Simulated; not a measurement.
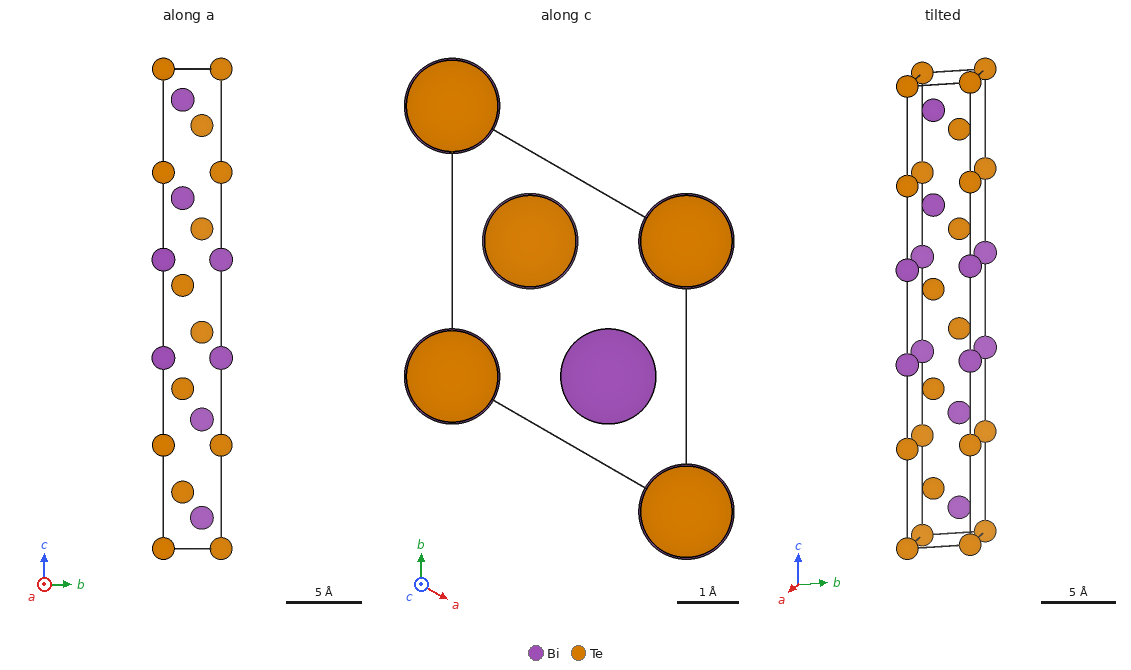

Drawn in the spheres-only manner and seen along the a axis, along the c axis and slightly off an axis. Thin lines show the conventional unit cell, with boundary atoms drawn in all their periodic places.

Q: Work out the formula from the picture.

A: Bi₂Te₃. The cell holds 6 Bi, 9 Te, counting shared atoms by their share.

Q: What lattice type does the structure have?

A: Rhombohedral (trigonal R) lattice; the crystal system is trigonal.

Q: Name the space group.

A: R-3m (No. 166), with Bi on 6c, Te on 6c and Te on 3a.

The initial geometry was a structure listed in the Materials Project. Earlier steps of the study may have refined or changed the cell and positions. It went into a calculation with the program.

Cost: the PBE single point behind this (20 atoms in its input) took 8.7 s on 8 threads of Arm Neoverse V1, with a peak memory of 2.5 GiB. The host was shared with other jobs. The program was a development build.
